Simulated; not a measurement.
System: SiMo4H6CSe8 (slab).

```yaml
crystal:
  lattice:
    - [6.56537, 0.00000, 0.00000]
    - [-3.28269, 5.68578, 0.00000]
    - [0.00000, 0.00000, 23.71699]
  atoms:
    - { symbol: Se, position: [0.66667, 0.33333, 0.33731] }
    - { symbol: Se, position: [0.66667, 0.83333, 0.33731] }
    - { symbol: Se, position: [0.16667, 0.33333, 0.33731] }
    - { symbol: Se, position: [0.16667, 0.83333, 0.33731] }
    - { symbol: Mo, position: [0.49991, 0.50000, 0.40799] }
    - { symbol: Mo, position: [0.50014, 0.99980, 0.40797] }
    - { symbol: Mo, position: [0.99990, 0.49994, 0.40798] }
    - { symbol: Mo, position: [0.99998, 0.00018, 0.40788] }
    - { symbol: Se, position: [0.66623, 0.33291, 0.47861] }
    - { symbol: Se, position: [0.66712, 0.83322, 0.47864] }
    - { symbol: Se, position: [0.16652, 0.33339, 0.47870] }
    - { symbol: Se, position: [0.16671, 0.83375, 0.47840] }
    - { symbol: C, position: [0.97368, 0.64067, 0.62728] }
    - { symbol: Si, position: [0.27894, 0.68638, 0.63409] }
    - { symbol: H, position: [0.97608, 0.80901, 0.62993] }
    - { symbol: H, position: [0.85917, 0.52520, 0.66096] }
    - { symbol: H, position: [0.89455, 0.55877, 0.58670] }
    - { symbol: H, position: [0.44510, 0.86937, 0.59372] }
    - { symbol: H, position: [0.28138, 0.46361, 0.62227] }
    - { symbol: H, position: [0.37205, 0.76578, 0.69240] }
```

Computed without spin polarisation.

Level of theory: DFT PBE+D3(BJ), scalar-relativistic, plane waves, PAW.

### What can the converged valence pseudo-density tell about the bonding?

Mo–Se (2.53 Å): ρ at the midpoint is about 0.53 e/Å³.

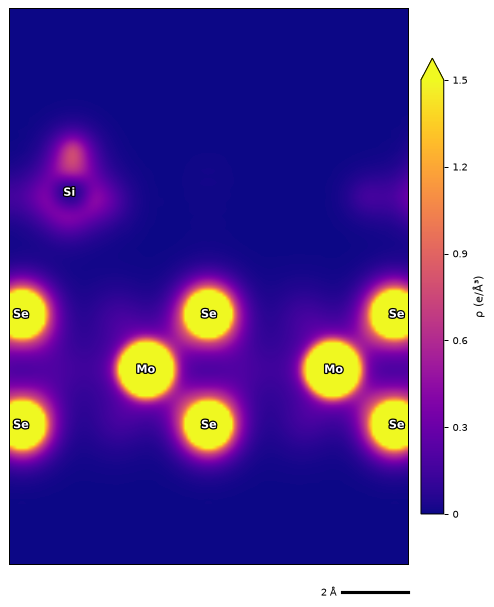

Computed valence pseudo-density on the (110) plane of the calculation cell, a cut from vacuum to vacuum. Atoms just off the plane (H, 0.5 Å away) can leave unmarked features too.

The density is the valence pseudo-density of a PAW calculation; it isn't the true density close to the nuclei.

Time and hardware: the PBE+D3(BJ) single point behind this (20 atoms in its input) took 18 s on 4 threads of Arm Neoverse V2, with a peak memory of 2.3 GiB. The command was `dft run input.yaml --threads 4 --pin off --max-ram 10240MiB --backend cpu --events-out ev --progress --plain --runs-dir out`. The host was shared with other jobs. The program was a development build.
